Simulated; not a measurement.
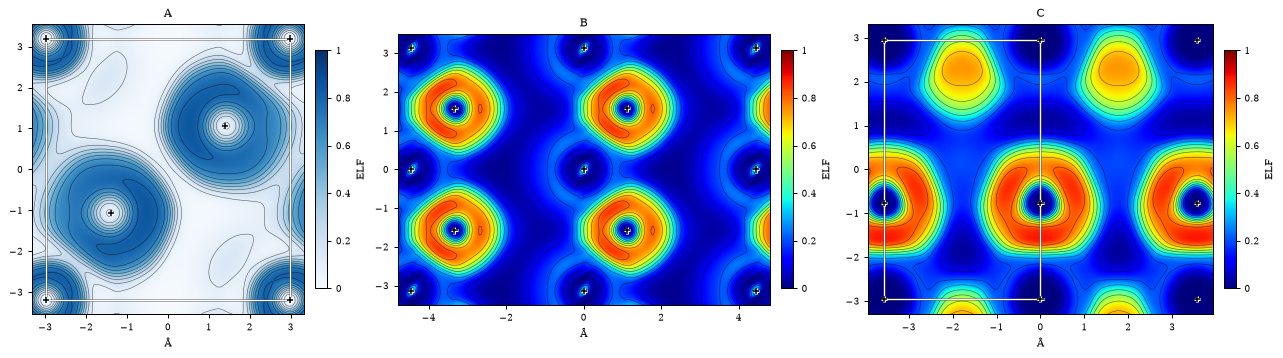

The electron localisation function of 3 systems, each on a plane through atoms (crosses mark nuclei in the plane).

All numbers below come from DFT, LDA, PAW with the program's default frozen-core files, scalar-relativistic; relaxation of cell and atoms.

System 1: ZnS, the (100) plane of the conventional cell. Space group P6₃mc; computed pressure about 15 GPa in this cell.

```xyz
4
Lattice="3.5704 0.0000 0.0000 -1.7852 3.0920 0.0000 0.0000 0.0000 5.9105" Properties=species:S:1:pos:R:3 pbc="T T T"
Zn    0.0000    2.0614    0.0404
Zn    1.7852    1.0307    2.9957
S     0.0000    2.0614    2.2351
S     1.7852    1.0307    5.1903
```

System 2: ZrSe₂, the (110) plane of the conventional cell. Space group P-3m1.

```
Zr Se
1.0
     3.69057    0.00000    0.00000
    -1.84529    3.19613    0.00000
     0.00000    0.00000    5.94997
Zr Se
1 2
Direct
  0.00000 0.00000 0.00000
  0.33333 0.66667 0.26658
  0.66667 0.33333 0.73342
```

System 3: GaN, the (110) plane of the conventional cell. Space group F-43m; a cell that goes back to a database of computed crystals (as listed there, or changed since), not necessarily the ambient phase.

```
Ga N
1.0
     4.44829    0.00000    0.00000
     0.00000    0.00000   -4.44829
     0.00000    4.44829    0.00000
Ga N
4 4
Direct
  0.50000 0.50000 0.00000
  0.00000 0.50000 0.50000
  0.00000 0.00000 0.00000
  0.50000 0.00000 0.50000
  0.25000 0.75000 0.25000
  0.75000 0.75000 0.75000
  0.75000 0.25000 0.25000
  0.25000 0.25000 0.75000
```

Question: Match each panel to its system.

Answer: Panel A is system 2, ZrSe₂: the plane holds Zr and Se. Zr–Se (2.66 Å): the ELF is about 0.40 at the midpoint. Panel B is system 3, GaN: the plane holds Ga and N. Ga–N (1.93 Å): the ELF peaks at about 0.85 in the valence shell of N, 0.7 Å from its nucleus, and is about 0.50 at the midpoint. Panel C is system 1, ZnS: the plane holds Zn and S. Zn–S (2.19 Å): the ELF peaks at about 0.90 in the valence shell of S, 0.8 Å from its nucleus, and is about 0.55 at the midpoint.

Cost: 3 timed runs behind this (LDA relaxation; inputs of 2 to 4 atoms) took 6.8 to 45 s of wall time each, on one thread of Intel Xeon Platinum 8488C (Sapphire Rapids). Launch command: `dft run input.yaml --threads 1 --pin off --max-ram 3072MiB --backend cpu --events-out ev --progress --plain --runs-dir out`. The hosts were shared with other jobs. The program was a development build.
